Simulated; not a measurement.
**Energy of BN along a shift of atoms along one path**

System: BN (Pmn2₁, 8 atoms in the cell).
Method: DFT PBE, scalar-relativistic, plane waves, PAW, PAW set soft_1, no spin polarisation.

The 6 runs differ only in the geometry, by a shift of atoms along one path in a fixed cell. The shift s is measured from run 4: B2 moves along the Cartesian direction (0.00, 0.00, −1.00), and B1, B3, B4, N5, N6, N7 and N8 with it in fixed proportion. The structure derives from an entry of the Crystallography Open Database.

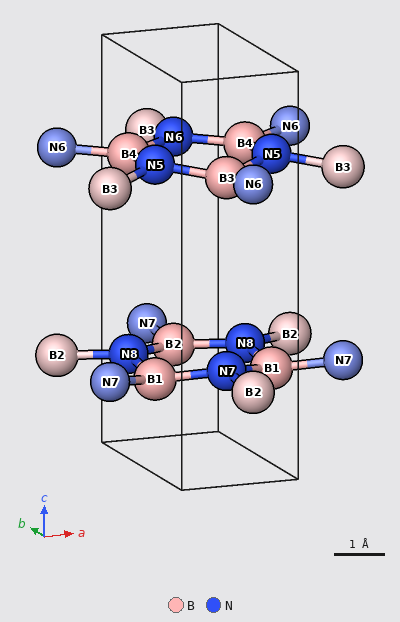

Figure 1. The structure of run 4 (ball-and-stick view of the cell of the calculation, seen slightly off an axis; neighbours outside the cell are drawn fainter; atoms are numbered from 1 in the order of the input). An atom can appear more than once, as a periodic image.

**Input of run 4**
```yaml
crystal:
  lattice:
    - [2.511619352, 0.0, 0.0]
    - [0.0, 4.3502523269, 0.0]
    - [0.0, 0.0, 8.4203711562]
  atoms:
    - { symbol: B, position: [0.0, 0.3333333333, 0.2337061814] }
    - { symbol: B, position: [0.5, 0.8333333333, 0.246342204] }
    - { symbol: B, position: [0.5, 0.1666666667, 0.7337061814] }
    - { symbol: B, position: [1.0, 0.6666666667, 0.746342204] }
    - { symbol: "N", position: [0.0, 0.3333333333, 0.7593289732] }
    - { symbol: "N", position: [0.5, 0.8333333333, 0.7560688246] }
    - { symbol: "N", position: [0.5, 0.1666666667, 0.2593289732] }
    - { symbol: "N", position: [1.0, 0.6666666667, 0.2560688246] }
basis:
  ecutwfc: 520.0
kpoints:
  mp_grid: { grid: [10, 6, 4] }
hamiltonian:
  xc: pbe
  pseudopotentials: { kind: paw, paw: { folder: soft_1 } }
scf:
  occupations: { method: gaussian, width: 0.05 }
output:
  forces: true
  stress: true
  eigenvalues: true
```

Command:
```bash
dft run input.yaml --threads 2 --pin off --max-ram 4096MiB --backend cpu --events-out ev --progress --plain --runs-dir out
```

Run 3 differs from it as follows:
```diff
-    - { symbol: B, position: [0.0, 0.3333333333, 0.2337061814] }
-    - { symbol: B, position: [0.5, 0.8333333333, 0.246342204] }
-    - { symbol: B, position: [0.5, 0.1666666667, 0.7337061814] }
-    - { symbol: B, position: [1.0, 0.6666666667, 0.746342204] }
-    - { symbol: "N", position: [0.0, 0.3333333333, 0.7593289732] }
-    - { symbol: "N", position: [0.5, 0.8333333333, 0.7560688246] }
-    - { symbol: "N", position: [0.5, 0.1666666667, 0.2593289732] }
-    - { symbol: "N", position: [1.0, 0.6666666667, 0.2560688246] }
+    - { symbol: B, position: [0.0, 0.3333333333, 0.2305471758] }
+    - { symbol: B, position: [0.5, 0.8333333333, 0.2495012096] }
+    - { symbol: B, position: [0.5, 0.1666666667, 0.7305471758] }
+    - { symbol: B, position: [1.0, 0.6666666667, 0.7495012096] }
+    - { symbol: "N", position: [0.0, 0.3333333333, 0.7601440104] }
+    - { symbol: "N", position: [0.5, 0.8333333333, 0.7552537874] }
+    - { symbol: "N", position: [0.5, 0.1666666667, 0.2601440104] }
+    - { symbol: "N", position: [1.0, 0.6666666667, 0.2552537874] }
```

**Results, with one run withheld**

| run | shift s of B2 (Å) | free energy per atom, from the lowest run given (meV) | pressure (GPa) | gap on the mesh (eV) | force along the path (eV/Å) |
| --- | --- | --- | --- | --- | --- |
| 1 | −0.0798 | 77.76 | −2.64 | 2.96 | 9.410 |
| 2 | −0.0532 | 49.66 | −2.10 | 3.24 | 7.497 |
| 3 | −0.0266 | ? | ? | ? | ? |
| 4 | 0.0000 | 12.38 | −1.36 | 3.77 | 3.726 |
| 5 | 0.0266 | 3.09 | −1.18 | 4.01 | 1.860 |
| 6 | 0.0532 | 0.00 | −1.12 | 4.16 | 0.000 |

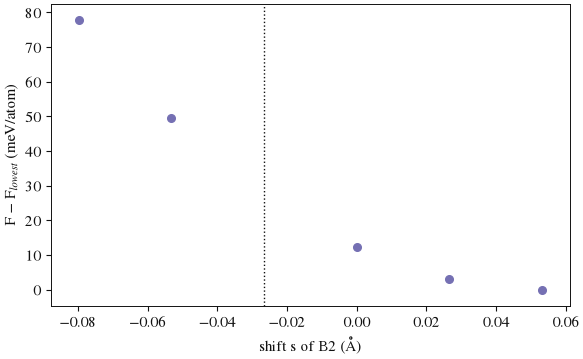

Figure 2. Free energy per atom of the runs given; the dotted line marks run 3.

Estimate the energy of run 3 from the others.

A cubic polynomial in the coordinate, fitted to the 5 runs given, misses them by at most 0.01 meV per atom. With x = s + 0.0106, it reads F = 17.806 − 559.09 x + 4413.4 x² − 393.28 x³ (meV per atom). At run 3 it gives 27.88 meV per atom, and the run itself gives 27.88. The slope of the fit gives a force −dF/ds of 5.605 eV/Å along the path (summed over the atoms that move), and the printed forces give 5.603 eV/Å. The fit has no minimum inside this range. The gap on the mesh goes, without turning, from 2.96 eV in run 1 to 4.16 eV in run 6; run 3 has 3.51 eV. These are gaps of this functional on this mesh, which can miss the band edges; they aren't the measured gap.

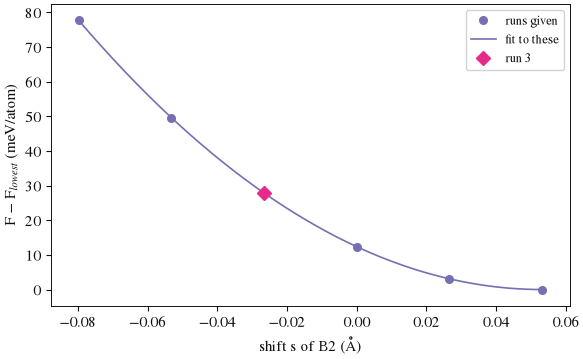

Figure 3. The fit and the withheld run.

**Output, shortened to warnings, some set-up lines, iterations and results (run 3)**
```
Basis set: ecut = 520 eV, 2511 PW (Γ), exchange–correlation on 40×72×128 points (8 copies of the dense FFT grid, shifted against one another)
Symmetry: 4 space group operations
k-points: 72 of 240 (time reversal used)
Initial density: superposition of atomic densities (chi_scale 0.1, normalization cell, long waves kept (reshape's long-wave potential 0.04 eV rms))
[...]
SCF iter   1: F=—  HF=-2174.451362 eV  |F-HF|=—  |Δ(HF+E_count)|=         —  Δρ=1.28e-1  dr2=1.57e1  ethr=3.10e-3  ⟨swp⟩=6.5  Hψ=9043  notcnv=0  defer=2
SCF iter   2: F=—  HF=-2169.587068 eV  |F-HF|=—  |Δ(HF+E_count)|=    4.86e0  Δρ=6.63e-2  dr2=2.41e0  ethr=3.10e-3  ⟨swp⟩=3.4  Hψ=4779  notcnv=0  defer=273
SCF iter   3: F=—  HF=-2168.976122 eV  |F-HF|=—  |Δ(HF+E_count)|=   6.11e-1  Δρ=2.16e-2  dr2=2.61e-1  ethr=3.10e-3  ⟨swp⟩=2.1  Hψ=3350  notcnv=0  defer=134
SCF iter   4: F=—  HF=-2168.938554 eV  |F-HF|=—  |Δ(HF+E_count)|=   3.76e-2  Δρ=7.05e-3  dr2=2.37e-2  ethr=8.17e-4  ⟨swp⟩=3.2  Hψ=2955  notcnv=0  defer=63
SCF iter   5: F=—  HF=-2168.939017 eV  |F-HF|=—  |Δ(HF+E_count)|=   4.63e-4  Δρ=1.95e-3  dr2=2.97e-3  ethr=7.40e-5  ⟨swp⟩=2.3  Hψ=2733  notcnv=0  defer=65
SCF iter   6: F=—  HF=-2168.938606 eV  |F-HF|=—  |Δ(HF+E_count)|=   4.11e-4  Δρ=4.06e-4  dr2=1.41e-4  ethr=9.28e-6  ⟨swp⟩=2.0  Hψ=2473  notcnv=0  defer=65
SCF iter   7: F=—  HF=-2168.938598 eV  |F-HF|=—  |Δ(HF+E_count)|=   7.77e-6  Δρ=9.40e-5  dr2=4.90e-6  ethr=4.40e-7  ⟨swp⟩=2.1  Hψ=2526  notcnv=0  defer=65
SCF iter   8: F=—  HF=-2168.938511 eV  |F-HF|=—  |Δ(HF+E_count)|=   8.71e-5  Δρ=4.55e-5  dr2=5.79e-7  ethr=1.53e-8  ⟨swp⟩=2.0  Hψ=2440  notcnv=0  defer=65
SCF iter   9: F=-2168.938512 eV  HF=-2168.938512 eV  |F-HF|=1.83e-8  |Δ(HF+E_count)|=   6.96e-7  Δρ=7.47e-6  dr2=1.61e-8  ethr=3.13e-10  ⟨swp⟩=12.4  Hψ=8703  notcnv=0
SCF 1 converged in 9 iterations: F = -2168.938512 eV  dr2 = 1.61e-8
SCF converged after 9 iterations
Free energy (F): -2168.938512 eV
Harris-Foulkes:  -2168.938512 eV  (|F-HF|=1.83e-8)
Internal energy: -2168.938512 eV  (E = F + TS)
E sigma→0 (E₀):  -2168.938512 eV
Fermi energy:    4.250333 eV
--- Per-component energies (eV) ---
  E_band       = -144.277174
  E_kinetic    = 719.937200
  E_local      = -1848.919498  (includes V_loc(G=0)·N_el)
  E_nonlocal   = 172.408431
  E_hartree    = 679.241502
  E_xc         = -366.473203
  E_vxc        = -451.820208  (∫ρ·V_xc dr)
  E_paw        = -827.437891  (= ΣΔE_a)
  E_vpaw       = -94.366447  (= ΣTr[D̂ρ^β])
  E_aug_tail   = -0.000108  (compensation charges beyond the density's cutoff)
  E_ewald      = -697.694944
  E_smearing   = -0.000000  (= −TS)
  E_closure    = 0.000000  (closes the sum)
  Σ components = -2168.938512   (vs F -2168.938512, Δ=0.00e0)
--- Forces (eV/Å), atoms counted from 1 ---
  atom   1  B      0.00000000    -0.16913272     3.32670453
  atom   2  B      0.00000000     0.03773427     0.75441958
  atom   3  B      0.00000000     0.16913272     3.32670453
  atom   4  B      0.00000000    -0.03773427     0.75441958
  atom   5  N      0.00000000    -0.36476793    -2.48516077
  atom   6  N      0.00000000     0.23667009    -1.59590779
  atom   7  N      0.00000000     0.36476793    -2.48516077
  atom   8  N      0.00000000    -0.23667009    -1.59590779
  max |Σ_I F_I| component: 1.11e-4 eV/Å
--- Stress (GPa, compression-positive) ---
       -0.929105       0.000000      -0.000000
        0.000000      -1.033764      -0.000000
       -0.000000      -0.000000      -3.053848
  P = ⅓ Tr σ = -1.6722 GPa (-16.722 kbar)
```

Time and hardware: 6 timed runs behind this (PBE single point; inputs of 8 atoms) took 17 to 20 s of wall time each (median 19 s), on 2 threads of Arm Neoverse N1. The hosts were shared with other jobs. The program was a development build.
